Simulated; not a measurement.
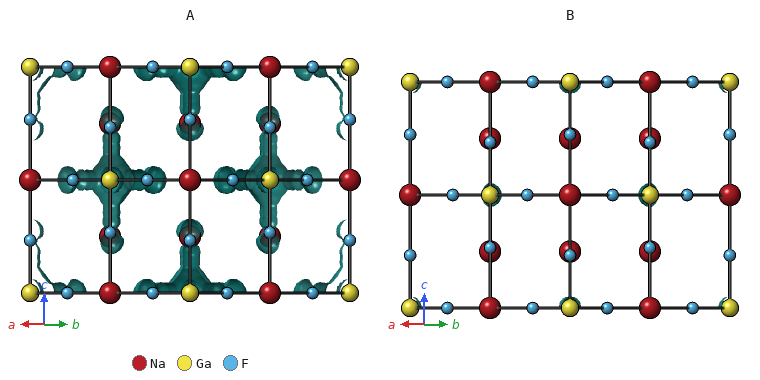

Na3GaF6: densities of the states in two energy windows, as isosurfaces (each at a level of its own) in the conventional cell.

Space group Fm-3m. The cell comes from a database of computed structures, not from a measurement.

All numbers below come from DFT PBE, scalar-relativistic, plane waves, PAW.

Core electrons are frozen (PAW), so the fields are smoothed inside the atomic spheres.

The windows, about the valence-band maximum, are −10.86 to −10.74 eV and −4.84 to −4.37 eV. Which panel shows which?

Answer. Panel A: −4.84 to −4.37 eV, a separate group of bands, mainly F 2p (70 %) and Ga 4s (25 %).
Panel B: −10.86 to −10.74 eV, a separate group of bands, mainly Ga 3d (over 95 %).
The characters are Löwdin shares on a minimal set of atomic orbitals.

Time and hardware: of two timed runs behind this (inputs of 10 atoms), the shorter needed 2.4 s of wall time and the longer 23 s, on 2 threads of Arm Neoverse V2. The hosts were shared with other jobs. The program was a development build.
